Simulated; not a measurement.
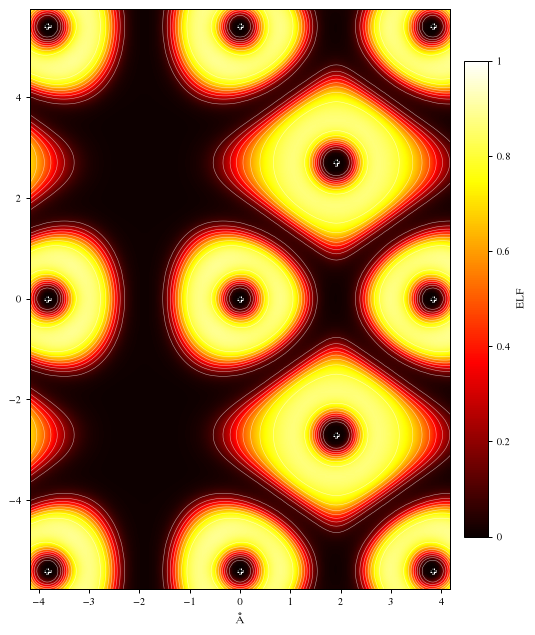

The ELF on a plane through atoms (crosses mark nuclei in the plane).

Level of theory: DFT LDA, scalar-relativistic, plane waves, PAW.

Candidates:
A. Rb₂S, a = 7.65 Å, b = 7.65 Å, c = 7.65 Å, α = 90.00°, β = 90.00°, γ = 90.00°. Space group Fm-3m.
B. SnO₂, a = 3.23 Å, b = 3.23 Å, c = 14.40 Å, α = 90.00°, β = 90.00°, γ = 120.00°. Space group R-3m; a structure from a database of computed crystals, not necessarily the ambient phase; not relaxed (largest force 0.7 eV/Å); computed pressure about −9 GPa in this cell.
C. InBi, a = 6.77 Å, b = 6.77 Å, c = 6.77 Å, α = 90.00°, β = 90.00°, γ = 90.00°. Space group F-43m; a structure from a database of computed crystals, not necessarily the ambient phase.

Which system is this?

Answer. Candidate A: Rb₂S on the (110) plane of the conventional cell, which holds Rb and S. Rb–S (3.31 Å): the ELF peaks at about 0.85 in the valence shell of S, 0.9 Å from its nucleus, and drops to about 0.05 between the two atoms; a largely ionic contact.

Run times: 3 timed runs behind this (LDA single point; inputs of 2 to 3 atoms) needed 4.2 to 22 s of wall time each, on one thread of Intel Xeon at 2.5 GHz (Skylake/Cascade Lake), where recorded. Some hosts were shared with other jobs. The program was a development build.
